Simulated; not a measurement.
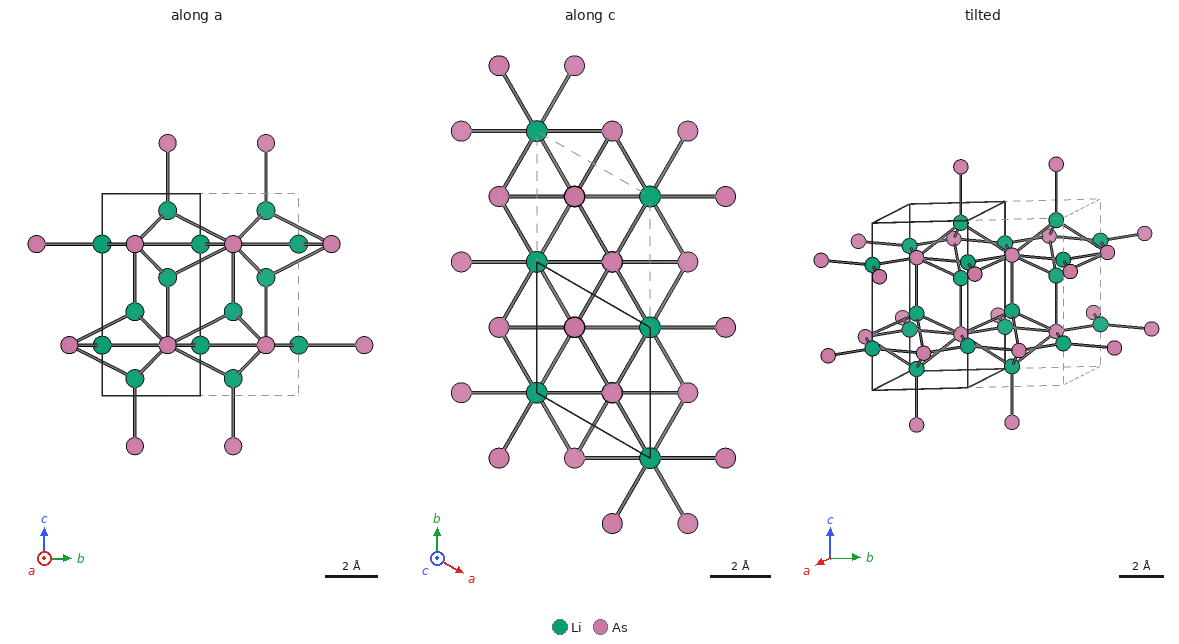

Ball-and-stick drawing of the structure, looking along the a axis, along the c axis and slightly off an axis. A 1×2×1 array of cells is drawn; the conventional unit cell has the solid edges. A few atoms beyond the faces are included.

Describe the arrangement of the atoms.

- The material is Li3As.
- Space group P6_3/mmc (No. 194), lattice primitive hexagonal.
- Atoms per cell: 8 (6 Li, 2 As).
- Each As atom has eleven Li at about 2.5 to 2.8 Å around it.
- The bonds build a three-dimensional framework.

The structure comes from a structure as deposited in the Crystallography Open Database. The atoms were relaxed in a fixed cell with DFT, PBE, plane-wave PAW, scalar-relativistic, frozen cores.

Timing: the run behind this (8 atoms in its input) took 5.7 s of wall time on one thread of AMD EPYC 9R45 (Zen 5), with a peak memory of 0.48 GiB. The host was shared, so the time is rough. The program was a development build.
